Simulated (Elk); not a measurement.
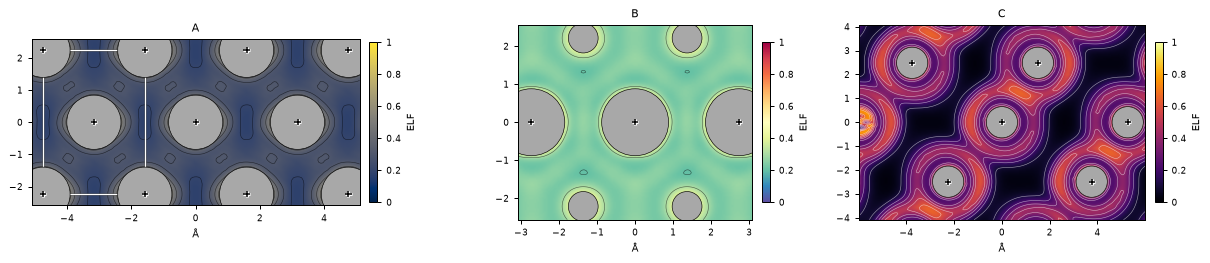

The ELF of 3 systems, each on a plane through atoms (crosses mark nuclei in the plane; grey discs cover the cores).

Level of theory: Elk, Kohn-Sham DFT of a periodic cell, PBEsol, APW+lo converged.

System 1: Sb, the (110) plane of the conventional cell. Space group R-3m.

```yaml
crystal:
  lattice:
    - [4.30840, 0.00000, 0.00000]
    - [-2.15420, 3.73118, 0.00000]
    - [0.00000, 0.00000, 11.27400]
  atoms:
    - { symbol: Sb, position: [0.66667, 0.33333, 0.09984] }
    - { symbol: Sb, position: [0.33333, 0.66667, 0.43318] }
    - { symbol: Sb, position: [0.00000, 0.00000, 0.76651] }
    - { symbol: Sb, position: [0.00000, 0.00000, 0.23349] }
    - { symbol: Sb, position: [0.66667, 0.33333, 0.56682] }
    - { symbol: Sb, position: [0.33333, 0.66667, 0.90016] }
```

System 2: Rh, the (010) plane of the conventional cell. Space group P6₃/mmc; a cell that goes back to a database of computed crystals (as listed there, or changed since), not necessarily the ambient phase.

System 3: Pt, the (011̄) plane of the conventional cell. Space group Im-3m; a cell that goes back to a database of computed crystals (as listed there, or changed since), not necessarily the ambient phase.

```xyz
2
Lattice="3.1684 0.0000 0.0000 0.0000 3.1684 0.0000 0.0000 0.0000 3.1684" Properties=species:S:1:pos:R:3 pbc="T T T"
Pt    0.0000    0.0000    0.0000
Pt    1.5842    1.5842    1.5842
```

### Which map belongs to which system?

Panel A is system 3, Pt: the plane holds Pt. Pt–Pt (2.74 Å): the ELF is about 0.30 at the midpoint: no localised pair shows between them. Panel B is system 2, Rh: the plane holds Rh. Rh–Rh (2.73 Å): the ELF is about 0.25 at the midpoint (no localised pair shows between them). Panel C is system 1, Sb: the plane holds Sb. Sb–Sb (2.91 Å): the ELF peaks at about 0.65 between the atoms.

Cost: 3 timed runs behind this (PBEsol single point) took 40 to 90 s of wall time each, on 2 threads of various Arm Neoverse and Intel Xeon processors. Launch command: `OMP_NUM_THREADS=2 elk`. The hosts were shared, so the times are rough.
